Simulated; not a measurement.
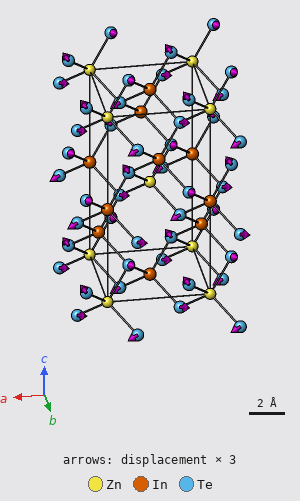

A relaxation of a crystal of ZnIn₂Te₄ (built on the database type) (coarse preliminary run). The starting structure is drawn; purple arrows show the displacements (the part carried along by the change of the cell is left out), 3 times their true length.

Style: ball-and-stick. Shown: the conventional cell (2 times the calculation's cell), from a free direction. Lengths and directions refer to the drawn axes.

Case: structure reported for this formula (I-4, No. 82).

Theory: DFT PBE, scalar-relativistic, plane waves, PAW. Set-up: plane-wave cutoff 420 eV; k-point mesh 4 × 4 × 4; occupations gaussian; smearing width 0.1 eV; no spin polarisation; cell and atoms relaxed; force threshold 0.04 eV/Å; at most 70 steps.

Question: What happened in the run?

Answer: The largest moves relative to the cell, 0.25 Å, are those of Te atoms. Zn and In stay in place. The volume changes by +7.4 %, with a = b 6.122 → 6.260 Å (+2.2 %), c 12.240 → 12.578 Å (+2.8 %). Some distances before and after: In–Te 2.651 → 2.847 Å, Te–Zn 2.651 → 2.694 Å. Among the angles between lasting bonds that change: Te–In–Te 109.5° → 116.8°, In–Te–In 109.5° → 102.3°, Te–Zn–Te 109.5° → 104.4°. The space group stays I-4 (No. 82). The energy falls by 169 meV per atom in 3 accepted moves (4 points after the start). The largest force component goes from 1.8 to 0.021 eV/Å. Pressure: 7.77 GPa at the start and 0.05 GPa at the end. The SCF was repeated once at an unchanged geometry on a basis and grid sized afresh for the cell, which shifted the energy by 0.5 meV per atom at most.

Run time: the PBE cell relaxation behind this (7 atoms in its input) took 2 min on one thread of Arm Neoverse V2, with a peak memory of 0.57 GiB. The command was `dft run input.yaml --threads 1 --pin off --max-ram 2560MiB --backend cpu --events-out ev --progress --plain --runs-dir out`. The host was shared with other jobs. The program was a development build.
